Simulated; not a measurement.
# Geometry relaxation of TaRu (part 2 of 2)

The same run, continued: TaRu (slab, 6 atoms in the cell); DFT PBEsol, scalar-relativistic, plane waves, PAW, no spin polarisation; cutoff 420 eV, 10×9×1 k-mesh, Gaussian smearing of 0.1 eV. The structure derives from an entry of the Crystallography Open Database. The input holds or restrains some coordinates. It belongs to a series of runs on one base structure; here: clean slab, lower half held.

Geometry of the input (Å; fractional positions):
```
3.0235  0.0000  0.0000
0.0000  3.3872  0.0000
0.0000  0.0000  24.5586
Ta 0.5000  0.5000  0.3461
Ru 0.0000  0.0000  0.4077
Ta 0.5000  0.5000  0.4692
Ru 0.0000  0.0000  0.5308
Ta 0.5000  0.5000  0.5923
Ru 0.0000  0.0000  0.6539
```

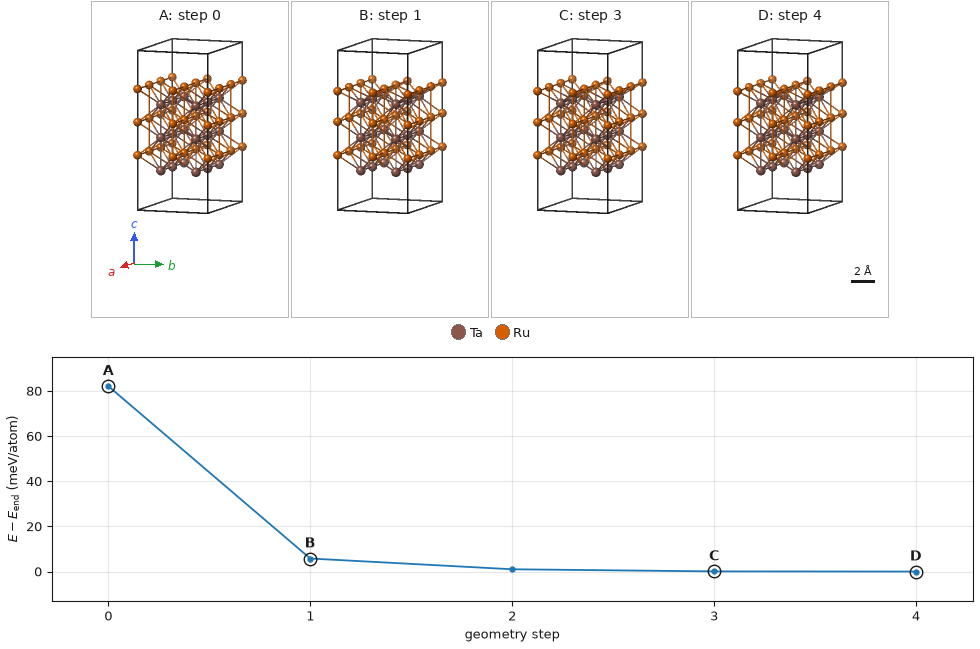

Frames of the restrained relaxation (ball-and-stick view of the 3 × 2 repeat of the cell, with the vacuum cut short, seen slightly off an axis) above the curves, on which the letters mark them (the first geometry is step 0 here and step 1 in the log).

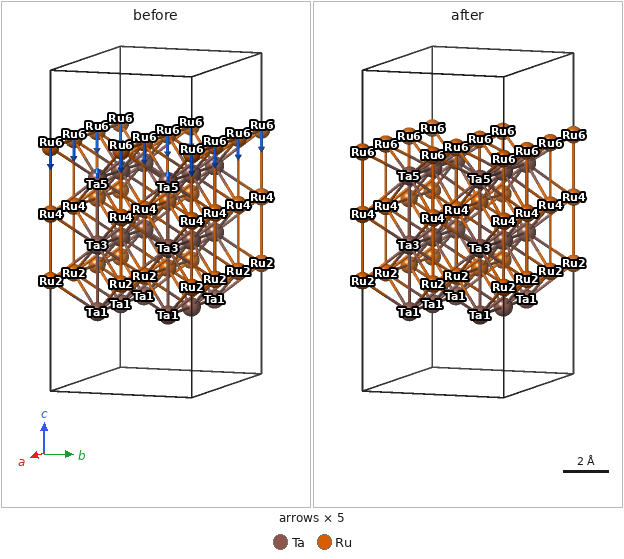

Before (left) and after (right) the restrained relaxation, at one scale (ball-and-stick view of the 3 × 2 repeat of the cell, with the vacuum cut short, seen slightly off an axis). The blue arrows give the displacements, magnified 5 times. Ru6 moves most: 0.21 Å. By element the largest moves are Ru 0.21 Å, Ta 0.11 Å. The cell stays as it was. Distances before and after: Ru4–Ru6 3.023 → 2.831 Å, Ta5–Ru6 2.727 → 2.565 Å, Ta3–Ta5 3.023 → 3.132 Å, Ru4–Ta5 2.727 → 2.798 Å. After 4 geometry steps the energy has fallen by 82.1 meV per atom. The largest force component left free by the constraints goes from 2.9 to 0.0096 eV/Å. (Atoms are counted from 1 in the order of the input.)

```
WARN: The output density's exchange-correlation potential varies sharply where the density is thin. Do not read a vacuum level from v_tot or v_xc, or from such a field of the output density. On a cell that repeats whose density bears no net charge and no dipole along the vacuum's axis use v_es (v_loc + v_h of the components); under efield.dipole_correction with no amplitude use v_es + v_field, which holds any external_charges[].barrier, or the levels of the report's work_function block, which leave it out; under a non-zero efield.amplitude the vacuum is tilted and has no level; on a cell that repeats and bears such a dipole with no correction it is tilted too, and efield.dipole_correction with no amplitude gives each side of its ramp a level where efield: is served; in a cell that repeats whose density bears a net charge (total_charge, or a fill off its count) it is curved and has none; of a slab under crystal.periodic whose density bears no net charge use v_es, which has a level on each side, short of where the two are joined; of another it falls or rises all the way out and has none; of a slab beside external_charges read slab_vacuum_level instead, which it has where they leave it neutral. The grid or the basis barely resolves most such structure, and the values can differ between equally converged runs; as a rule a tighter scf.convergence.dr2_threshold does not remove it. Where the density itself ripples (under the LDA too) a higher basis.ecutwfc lessens it. The files hold the spikes' plane waves up to the density's cutoff. Files: v_tot_of_output_density and the like, and their columns of v_z.tsv (output.write_potential); v_xc_of_output_density and the like, and their columns of v_comp_z.tsv (output.write_potential_components). Measured: with its Gaussian average of σ = 0.25 Å subtracted twice, the exchange-correlation potential is over 0.1 eV at 37 of the grid points where the equally averaged density (valence and model cores) is under 1e-3 e/Å³, and 0.151 eV at the most among them, at an averaged density of 1.2e-8 e/Å³. See output.write_potential in the manual, Limitations
SCF converged after 7 iterations
Free energy (F): -46866.856464 eV
Harris-Foulkes:  -46866.856464 eV  (|F-HF|=1.84e-9)
Internal energy: -46866.827354 eV  (E = F + TS)
E sigma→0 (E₀):  -46866.841909 eV
Entropy (-TS):   -0.029110 eV (-4.852 meV/atom)
Fermi energy:    5.411491 eV
Dipole field:    D = 0.009852 V/Å  (p = 0.013693 e·Å, saw-weighted, corrected)
Work function:   Φ+ = 4.1575 eV   Φ− = 4.3994 eV
Levels:          The Fermi level and band energies are counted from a zero that moves with the ramp; work functions are not
--- Per-component energies (eV) ---
  E_band       = -1888.245692
  E_kinetic    = 2638.831944
  E_local      = -117144.787823  (includes V_loc(G=0)·N_el)
  E_nonlocal   = 1089.421034
  E_hartree    = 56932.590060
  E_xc         = -1215.381199
  E_vxc        = -1322.131634  (∫ρ·V_xc dr)
  E_paw        = -35017.080621  (= ΣΔE_a)
  E_vpaw       = -1014.723465  (= ΣTr[D̂ρ^β])
  E_aug_tail   = -0.000151  (compensation charges beyond the density's cutoff)
  E_efield     = 0.000067  (sawtooth field / dipole correction)
  E_vefield    = -0.045217  (∫n·V_field dr)
  E_ewald      = 45848.178506
  E_core_change = 1.400827  (= ΣΔE_core)
  E_smearing   = -0.029110  (= −TS)
  E_closure    = 0.000000  (closes the sum)
  Σ components = -46866.856464   (vs F -46866.856464, Δ=0.00e0)
--- Forces (eV/Å), atoms counted from 1 ---
  atom   1  Ta     0.00000000     0.00000000     1.16011720
  atom   2  Ru    -0.00000000     0.00000000    -0.98876152
  atom   3  Ta    -0.00000000     0.00000000    -0.16544405
  atom   4  Ru    -0.00000000     0.00000000    -0.00955177
  atom   5  Ta     0.00000000     0.00000000     0.00586651
  atom   6  Ru    -0.00000000     0.00000000    -0.00217551
  max |Σ_I F_I| component: 5.09e-5 eV/Å
--- Band table (eV; the first three rows and the last of 30) ---
  k-point 0: bands = ["-67.4609", "-67.3197", "-66.8523", "-62.9542", "-62.8986", "-62.7951", "-37.5425", "-37.4822", "-37.4113", "-37.4073", "-37.3272", "-37.2758", "-36.9650", "-36.9459", "-36.7888", "-29.6233", "-29.4210", "-29.3481", "-29.3352", "-29.2682", "-29.2382", "-29.1951", "-29.1032", "-29.0870", "-2.7505", "-1.3878", "-0.2681", "0.1081", "0.2059", "0.3691", "1.1377", "1.5535", "1.8419", "2.8092", "2.9430", "3.2104", "3.5601", "3.5825", "3.8254", "3.9153", "4.0290", "4.3143", "4.6552", "4.9152", "5.2293", "5.2820", "5.5849", "6.2139", "6.4769", "6.7171", "7.2311", "7.2639", "7.6543"]
  k-point 1: bands = ["-67.4604", "-67.3192", "-66.8515", "-62.9537", "-62.8983", "-62.7952", "-37.5441", "-37.4885", "-37.4116", "-37.4063", "-37.3336", "-37.2748", "-36.9708", "-36.9463", "-36.7871", "-29.6171", "-29.4177", "-29.3665", "-29.3505", "-29.2715", "-29.2518", "-29.1952", "-29.1024", "-29.0888", "-2.5271", "-1.2309", "-0.1126", "0.1510", "0.2753", "0.4854", "1.1682", "1.4554", "2.0011", "2.8568", "2.9540", "3.1099", "3.1705", "3.5266", "3.8113", "4.0325", "4.0637", "4.2681", "4.6606", "4.9407", "5.1966", "5.5063", "5.7669", "6.0437", "6.6907", "6.9213", "7.1944", "7.2516", "7.5167"]
  k-point 2: bands = ["-67.4592", "-67.3180", "-66.8497", "-62.9527", "-62.8974", "-62.7955", "-37.5481", "-37.5046", "-37.4123", "-37.4035", "-37.3498", "-37.2724", "-36.9843", "-36.9486", "-36.7827", "-29.6015", "-29.4185", "-29.4113", "-29.3818", "-29.3066", "-29.2587", "-29.1955", "-29.1005", "-29.0933", "-1.9034", "-0.8572", "0.0825", "0.2666", "0.6040", "0.6885", "0.9787", "1.6855", "2.5573", "2.6817", "2.9062", "3.0181", "3.1441", "3.3212", "3.5994", "3.6449", "4.1546", "4.4881", "4.6491", "5.0198", "5.3655", "5.8129", "5.9109", "6.1323", "6.6300", "6.9159", "7.1736", "7.3910", "7.5577"]
  k-point 29: bands = ["-67.4432", "-67.3023", "-66.8321", "-62.9263", "-62.8702", "-62.7697", "-37.5904", "-37.5211", "-37.5199", "-37.4562", "-37.3861", "-37.3643", "-37.0074", "-36.9821", "-36.9254", "-29.6518", "-29.5597", "-29.5481", "-29.5321", "-29.4404", "-29.4295", "-29.3677", "-29.3273", "-29.2265", "-0.1140", "0.1237", "1.0261", "1.4117", "1.4919", "1.8267", "1.8319", "1.9039", "2.2533", "2.5454", "2.9439", "2.9606", "3.1696", "3.4378", "4.0256", "4.4754", "4.5329", "4.9983", "5.3522", "5.9992", "6.0936", "6.1707", "6.6533", "6.7662", "6.7798", "7.3909", "7.4775", "7.5743", "8.7227"]
--- Relaxed structure (5 steps of the walk, 5 accepted, 0 SCFs on fresh bases) ---
  F+E_penalty+E_count = -46866.85646402 eV   max|allowed force component| = 9.552e-3 eV/Å
  atoms:
    - { symbol: Ta, position: [0.5, 0.5, 0.3461103515000001] }
    - { symbol: Ru, position: [0.0, 0.0, 0.40766621090000005] }
    - { symbol: Ta, position: [0.5, 0.5, 0.46922207030000007] }
    - { symbol: Ru, position: [-9.136444532500063e-19, 0.0, 0.5301025078163305] }
    - { symbol: Ta, position: [0.5, 0.5, 0.5967350532516972] }
    - { symbol: Ru, position: [-1.1494838328767167e-17, 0.0, 0.6453919606643497] }
```

Trajectory as extended XYZ (Å, eV, eV/Å), 5 frames, from step=1 to step=5:
```
6
Lattice="3.0235 0.0000 0.0000 0.0000 3.3872 0.0000 0.0000 0.0000 24.5586" Properties=species:S:1:pos:R:3:forces:R:3 step=1 energy=-46866.36373
Ta    1.5117    1.6936    8.5000    0.0000   0.0000   1.2224
Ru    0.0000    0.0000   10.0117    0.0000   0.0000  -0.8873
Ta    1.5117    1.6936   11.5235    0.0000   0.0000  -0.6535
Ru    0.0000    0.0000   13.0352    0.0000   0.0000   0.0856
Ta    1.5117    1.6936   14.5469    0.0000   0.0000   2.8916
Ru    0.0000    0.0000   16.0586    0.0000   0.0000  -2.6612
6
Lattice="3.0235 0.0000 0.0000 0.0000 3.3872 0.0000 0.0000 0.0000 24.5586" Properties=species:S:1:pos:R:3:forces:R:3 step=2 energy=-46866.82177
Ta    1.5117    1.6936    8.5000    0.0000   0.0000   1.1664
Ru    0.0000    0.0000   10.0117    0.0000   0.0000  -0.8246
Ta    1.5117    1.6936   11.5235    0.0000   0.0000   0.2497
Ru    0.0000    0.0000   13.0719    0.0000   0.0000  -0.4805
Ta    1.5117    1.6936   14.7231    0.0000   0.0000  -0.7466
Ru    0.0000    0.0000   15.8637    0.0000   0.0000   0.6383
6
Lattice="3.0235 0.0000 0.0000 0.0000 3.3872 0.0000 0.0000 0.0000 24.5586" Properties=species:S:1:pos:R:3:forces:R:3 step=3 energy=-46866.85038
Ta    1.5117    1.6936    8.5000    0.0000   0.0000   1.1634
Ru    0.0000    0.0000   10.0117    0.0000   0.0000  -1.0881
Ta    1.5117    1.6936   11.5235    0.0000   0.0000  -0.3881
Ru    0.0000    0.0000   12.9966    0.0000   0.0000   0.0123
Ta    1.5117    1.6936   14.6178    0.0000   0.0000   0.1561
Ru    0.0000    0.0000   15.8064    0.0000   0.0000   0.1459
6
Lattice="3.0235 0.0000 0.0000 0.0000 3.3872 0.0000 0.0000 0.0000 24.5586" Properties=species:S:1:pos:R:3:forces:R:3 step=4 energy=-46866.85601
Ta    1.5117    1.6936    8.5000    0.0000   0.0000   1.1573
Ru    0.0000    0.0000   10.0117    0.0000   0.0000  -0.9823
Ta    1.5117    1.6936   11.5235    0.0000   0.0000  -0.1447
Ru    0.0000    0.0000   13.0184    0.0000   0.0000   0.0592
Ta    1.5117    1.6936   14.6617    0.0000   0.0000  -0.0100
Ru    0.0000    0.0000   15.8606    0.0000   0.0000  -0.0803
6
Lattice="3.0235 0.0000 0.0000 0.0000 3.3872 0.0000 0.0000 0.0000 24.5586" Properties=species:S:1:pos:R:3:forces:R:3 step=5 energy=-46866.85646
Ta    1.5117    1.6936    8.5000    0.0000   0.0000   1.1601
Ru    0.0000    0.0000   10.0117    0.0000   0.0000  -0.9888
Ta    1.5117    1.6936   11.5235    0.0000   0.0000  -0.1654
Ru    0.0000    0.0000   13.0186    0.0000   0.0000  -0.0096
Ta    1.5117    1.6936   14.6550    0.0000   0.0000   0.0059
Ru    0.0000    0.0000   15.8499    0.0000   0.0000  -0.0022
```

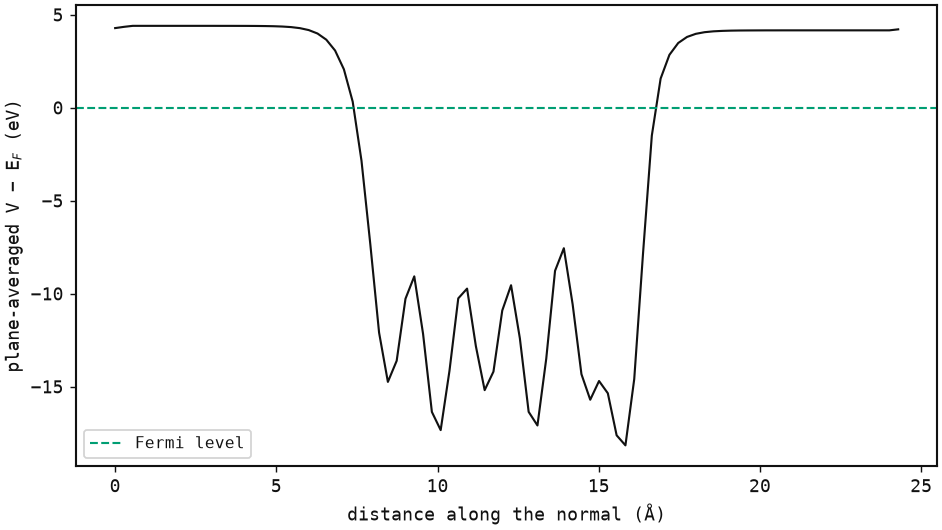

Plane average of the electrostatic potential energy of an electron across the cell, from the Fermi level. The vacuum level lies 4.16 eV above the Fermi level on the upper side and 4.40 eV on the lower.

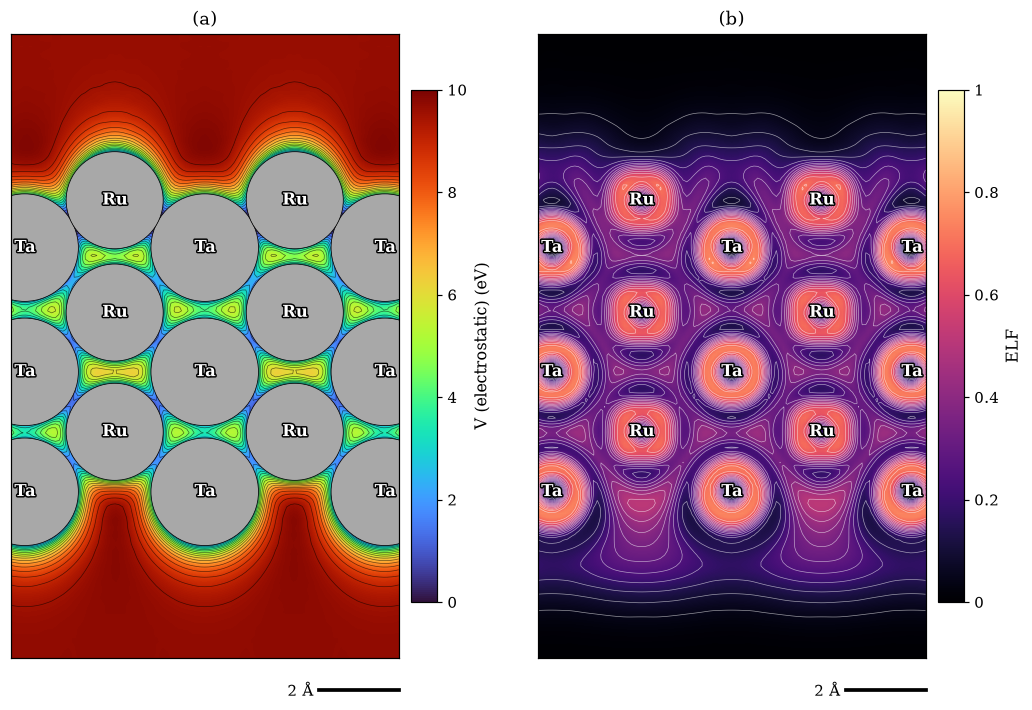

(a) electrostatic potential energy of an electron; (b) ELF on the (110) plane of the calculation cell, a cut from vacuum to vacuum. Grey discs, where drawn, cover atomic cores. Ta–Ru (2.57 Å): the ELF is about 0.35 at the midpoint; no localised pair between them. Ru–Ru (2.83 Å): the ELF is about 0.35 at the midpoint; no shared electron pair. Ta–Ta (3.02 Å): the ELF is about 0.35 at the midpoint (no shared electron pair). Ta–Ru (2.72 Å): the ELF is about 0.35 at the midpoint; no localised pair between them. Ta–Ru (2.80 Å): the ELF is about 0.30 at the midpoint; no localised pair between them. The strong features right at Ta and Ru lie inside the PAW spheres (semicore, d or f shells) and say nothing about bonding. In a PAW calculation such maps are meaningful between the atoms, not at the nuclei.

Results in brief:

- outcome: converged under the restraints of the input
- electrons treated: 87
- free energy: −46866.8565 eV
- work function, top face: 4.16 eV
- work function, bottom face: 4.40 eV
- Fermi energy: 5.411 eV
- gap on the k-point mesh: none (metallic)
- final volume: 251.51 Å³
- work function (upper face): 4.16 eV
- largest force (length of the vector) at the end, held atoms and coordinates included: 1.160 eV/Å
- wall time: 4.4 min
- peak memory: 0.65 GiB

Warnings of the run: the exchange-correlation potential is rough where the density is thin. Spin–orbit coupling is left out, which matters for Ta.
